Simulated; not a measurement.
```xyz
26
Lattice="2.4650 0.0000 0.0000 0.0000 7.9771 0.0000 0.0000 0.0000 26.4206" Properties=species:S:1:pos:R:3 pbc="T T T"
C     1.2325    7.8185    7.3005
C     1.2325    7.2119    8.6002
C     1.2325    1.2507    7.5462
C     0.0000    7.0618    9.3096
C     0.0000    1.9029    7.8633
C     0.0000    7.1087   10.7365
C     0.0000    2.9012    8.8855
C     1.2325    7.2168   11.4420
C     1.2325    3.2717    9.4971
C     1.2325    7.4839   12.8388
C     1.2325    3.8057   10.8147
C     0.0000    7.6330   13.5358
C     0.0000    4.0007   11.5006
C     0.0000    7.9572   14.9200
C     0.0000    4.3249   12.8848
C     1.2325    0.1751   15.6058
C     1.2325    4.4740   13.5818
C     1.2325    0.7091   16.9234
C     1.2325    4.7411   14.9786
C     0.0000    1.0795   17.5351
C     0.0000    4.8491   15.6840
C     0.0000    2.0778   18.5573
C     0.0000    4.8960   17.1110
C     1.2325    2.7301   18.8743
C     1.2325    4.7460   17.8204
C     1.2325    4.1394   19.1200
```

These are results of DFT PBE+D3(BJ), scalar-relativistic, plane waves, PAW, not measurements.

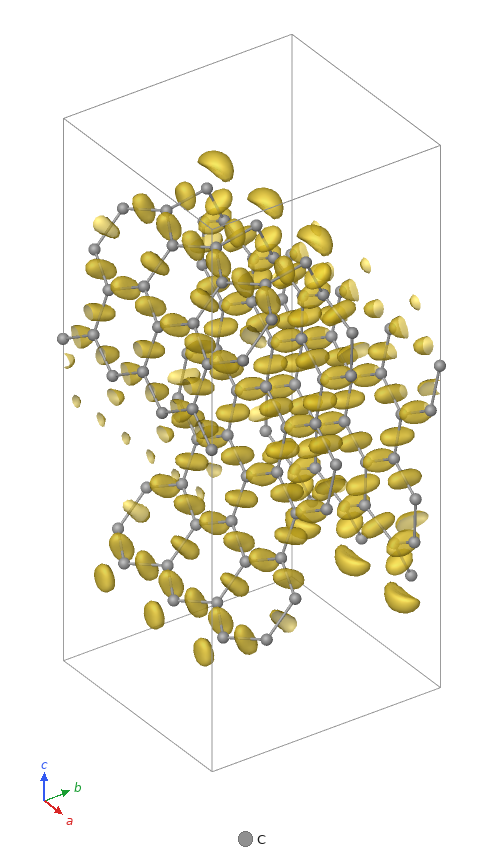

C (slab). Isosurface of the ELF at 0.85 (yellow), seen at an oblique angle. Core shells and regions of very low density are left out. Sticks mark near contacts.

Core electrons are frozen (PAW), and the valence fields are smoothed inside the atomic spheres.

**What do the ELF domains correspond to?**

The ELF exceeds this value in 38 regions between bonded C–C atoms (shared pairs) and two lobes on C, pointing away from the bonds (lone pairs), counted in one cell of 26 atoms. Counts are for one cell; the picture repeats the cell along the surface. Profiles from the grid: C–C (1.42 Å): the ELF peaks at about 0.95 between the atoms: localised, covalent bonding.

Run time: the PBE+D3(BJ) relaxation behind this (26 atoms in its input) needed 9.2 min of wall time on 4 threads of Intel Xeon 6975P-C (Granite Rapids), with a peak memory of 1.8 GiB. Command: `dft run input.yaml --threads 4 --pin off --max-ram 10240MiB --backend cpu --events-out ev --progress --plain --runs-dir out`. The host was shared with other jobs. The program was a development build.
